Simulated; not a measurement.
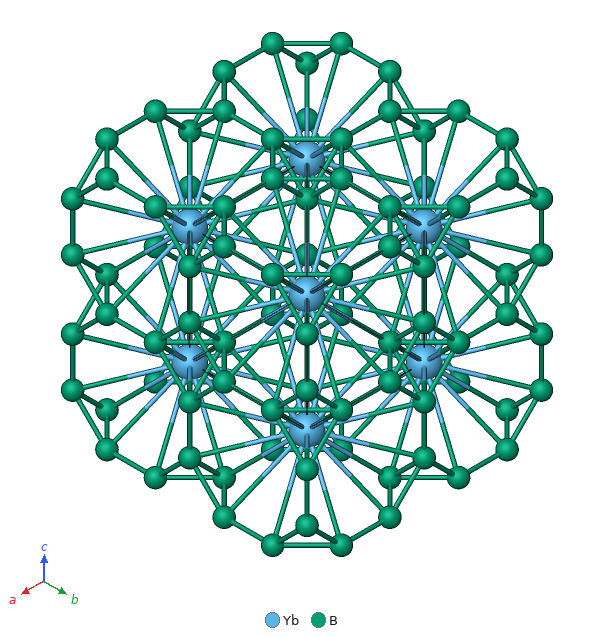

Shown here is a ball-and-stick view of the crystal, taken along [111]. One conventional unit cell is framed, with atoms on its boundary repeated. A few atoms beyond the faces are included.

Unit-cell dimensions: a = 4.144 Å, b = 4.144 Å, c = 4.144 Å, α = 90.00°, β = 90.00°, γ = 90.00°.

The composition is YbB6.

### To which atoms is each B bonded?

Five B and four Yb (about 1.7 Å to B, 3.1 Å to Yb).

### How is Yb coordinated?

24 B at about 3.1 Å.

### What is the topology of the bonding, in broad terms?

The bonds build a three-dimensional framework.

Starting structure: a structure as deposited in the Crystallography Open Database. Earlier steps of the study may have refined or changed the cell and positions. It was run through an electronic-structure code as a DFT input.

At this level of theory the cell isn't at rest (force components up to 1.5 eV/Å), so its distances can differ from those at equilibrium, the more so the softer the solid.

The run behind this (7 atoms in its input) took 9 s on 2 threads (processor not recorded). The program was a development build.
